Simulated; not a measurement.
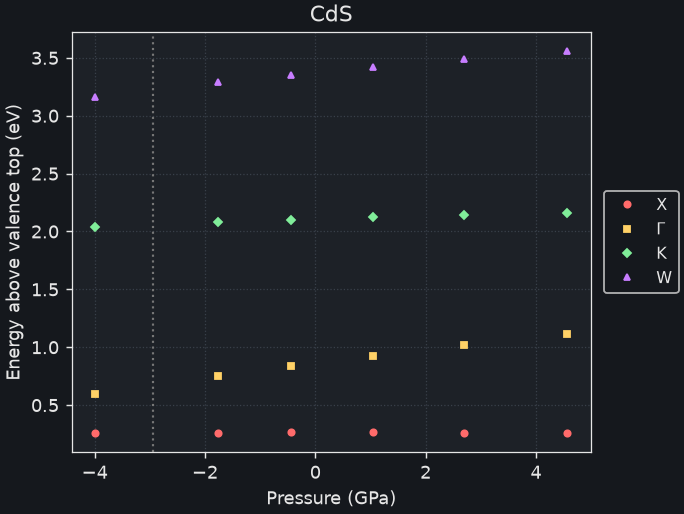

Lowest conduction level at each named k point, counted from the valence-band top at L. One run is left out (dotted line).

System: rocksalt CdS, space group Fm-3m, 2 atoms in the primitive cell. The cell is scaled uniformly. Method: PBE, built-in PAW, no spin polarisation, no spin-orbit coupling, 8×8×8 k mesh, 420 eV cutoff, Fermi-Dirac smearing of 0.05 eV.

| pressure | X (eV) | Γ (eV) | K (eV) | W (eV) | volume (Å³/atom) |
| --- | --- | --- | --- | --- | --- |
| −4.0 GPa | 0.26 | 0.60 | 2.04 | 3.16 | 22.12 |
| −1.8 GPa | 0.26 | 0.76 | 2.08 | 3.29 | 21.29 |
| −0.4 GPa | 0.26 | 0.84 | 2.10 | 3.35 | 20.87 |
| 1.0 GPa | 0.26 | 0.93 | 2.12 | 3.42 | 20.45 |
| 2.7 GPa | 0.26 | 1.02 | 2.14 | 3.49 | 20.04 |
| 4.6 GPa | 0.26 | 1.12 | 2.16 | 3.56 | 19.62 |

Q: Estimate the values at −2.9 GPa.

A: Fits through the other points give 0.26 eV at X (a straight line), 0.67 eV at Γ (a parabola), 2.06 eV at K (a straight line) and 3.22 eV at W (a parabola). The run itself gives 0.26, 0.67, 2.06 and 3.22 eV, within 0.01 eV of the estimates.

Q: Which of these conduction levels is lowest, and does that change?

A: The lowest is the one at X, over the whole range, so among these points the gap stays indirect.

Q: What are the pressure coefficients?

A: Straight lines through the points have slopes of 0 at X, +61 at Γ, +13 at K and +46 at W (meV per GPa).

LDA, GGA and most meta-GGA functionals understate gaps. The usual form of CdS is wurtzite or zincblende.

Wall times with 2 atoms in the input: PBE band structure, 1.2 s on 2 threads of Intel Xeon Platinum 8488C (Sapphire Rapids); PBE single point (6 runs), 0.95 to 1.6 s each on one thread of Intel Xeon at 2.3 GHz. Launch command of the longest: `dft run input.yaml --threads 1 --pin off --max-ram 3584MiB --backend cpu --events-out ev --progress --plain --runs-dir out`. Each time covers all that its run computed. The hosts were shared, so the times are rough. The program was a development build.
